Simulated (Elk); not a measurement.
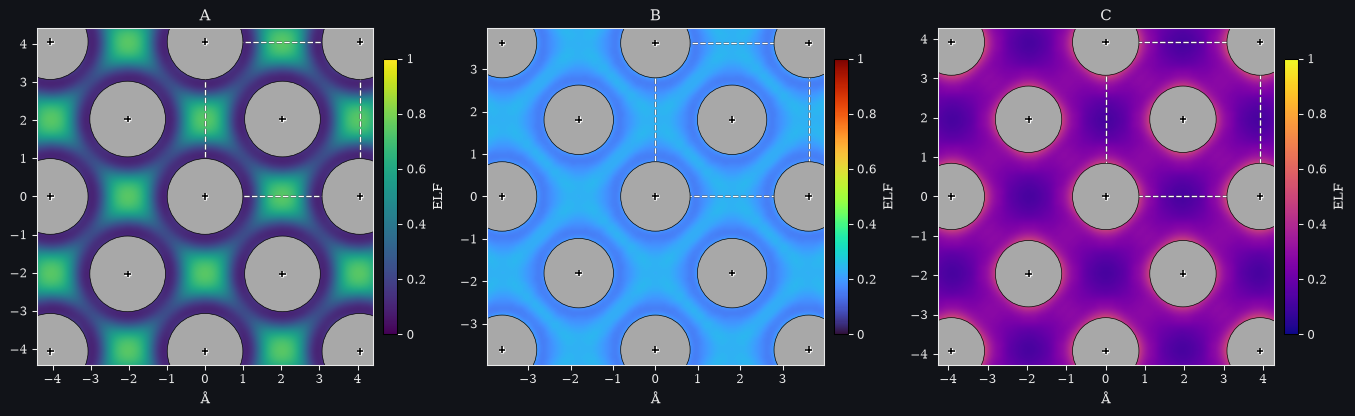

The ELF of 3 systems, each on a plane through atoms (crosses mark nuclei in the plane; grey discs cover the cores).

The calculation used Kohn-Sham DFT of a periodic cell, PBEsol, APW+lo converged in Elk 11.2.3 (patched build).

System 1: Ti, the (100) plane of the conventional cell. Space group Fm-3m.

```
Ti
1.0
     4.06000    0.00000    0.00000
     0.00000    4.06000    0.00000
     0.00000    0.00000    4.06000
Ti
4
Direct
  0.00000 0.00000 0.00000
  0.50000 0.50000 0.00000
  0.50000 0.00000 0.50000
  0.00000 0.50000 0.50000
```

System 2: Pt, the (100) plane of the conventional cell. Space group Fm-3m.

System 3: Cu, the (001) plane of the conventional cell. Space group Fm-3m.

```
Cu
1.0
     3.61500    0.00000    0.00000
     0.00000    3.61500    0.00000
     0.00000    0.00000    3.61500
Cu
4
Direct
  0.00000 0.00000 0.00000
  0.50000 0.50000 0.00000
  0.50000 0.00000 0.50000
  0.00000 0.50000 0.50000
```

**Which map belongs to which system?**

Panel A is system 1, Ti: the plane holds Ti. Ti–Ti (2.87 Å): the ELF is about 0.25 at the midpoint (no shared electron pair shows on this line). Panel B is system 3, Cu: the plane holds Cu. Cu–Cu (2.56 Å): the ELF is about 0.25 at the midpoint: no shared electron pair shows on this line. Panel C is system 2, Pt: the plane holds Pt. Pt–Pt (2.77 Å): the ELF is about 0.30 at the midpoint (no localised pair shows between them).

Timing: 3 timed runs behind this (PBEsol single point) took 17 to 22 s of wall time each, on 2 to 4 threads of Arm Neoverse V1 or Arm Neoverse V2. Launch command of the longest: `OMP_NUM_THREADS=2 elk`. The hosts were shared with other jobs.
